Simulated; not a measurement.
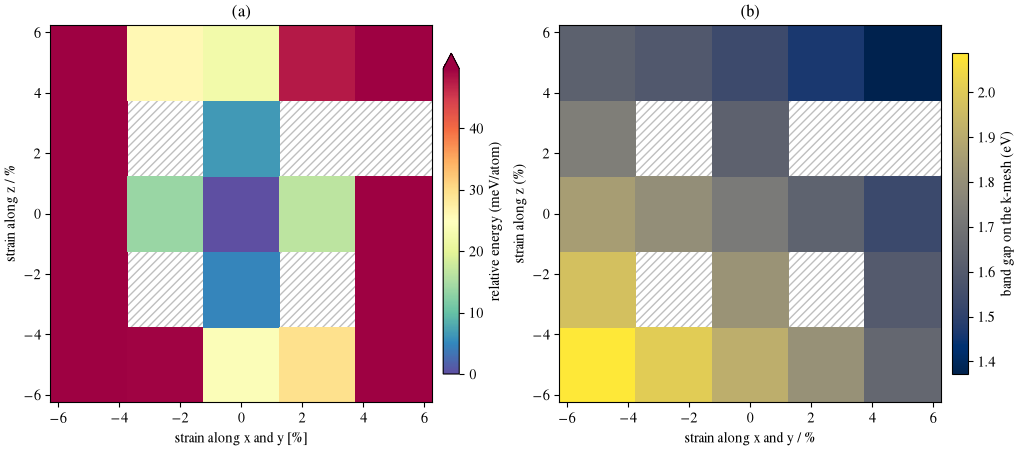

MgZnO2 (P3m1, No. 156; 4 atoms in the cell). 
- The cell is strained homogeneously, by one strain along x and y and another along z, with fractional coordinates fixed (x along [1 0 0], z along [0 0 1] of the conventional cell).
- The first coordinate is: strain along x and y; the second: strain along z.
- The grid has 5 × 5 points. At 5 points there is no value.
- All energies are given in meV/atom relative to the lowest grid point.
- The reference cell is the one listed in the database, not relaxed at this level.
- Method: DFT PBE, scalar-relativistic, plane waves, PAW. Settings: cutoff 420 eV, k-mesh 9×9×6 in the order of the run's cell vectors, gaussian smearing 0.05 eV, no spin polarisation.

Panel (a) is the energy and panel (b) the computed band gap on the k-mesh on the same grid.

The picture shows one coloured cell a grid point, one colour for all values above the top of the scale, hatched blanks where no value was computed.

### How does the band gap on the k-mesh vary over the map, and what is it at the lowest grid point?

It runs from 1.37 eV at strain along x and y = 5.0 %, strain along z = 5.0 % to 2.09 eV at strain along x and y = −5.0 %, strain along z = −5.0 %. At the lowest grid point, strain along x and y = 0.0 %, strain along z = 0.0 %, it is 1.72 eV.

| strain along z ↓, strain along x and y → | −5.0 | −2.5 | 0.0 | 2.5 | 5.0 |
| --- | --- | --- | --- | --- | --- |
| 5.0 | 1.62 | 1.59 | 1.54 | 1.46 | 1.37 |
| 2.5 | 1.74 | – | 1.63 | – | – |
| 0.0 | 1.86 | 1.80 | 1.72 | 1.63 | 1.53 |
| −2.5 | 1.97 | – | 1.82 | – | 1.60 |
| −5.0 | 2.09 | 2.01 | 1.91 | 1.81 | 1.65 |
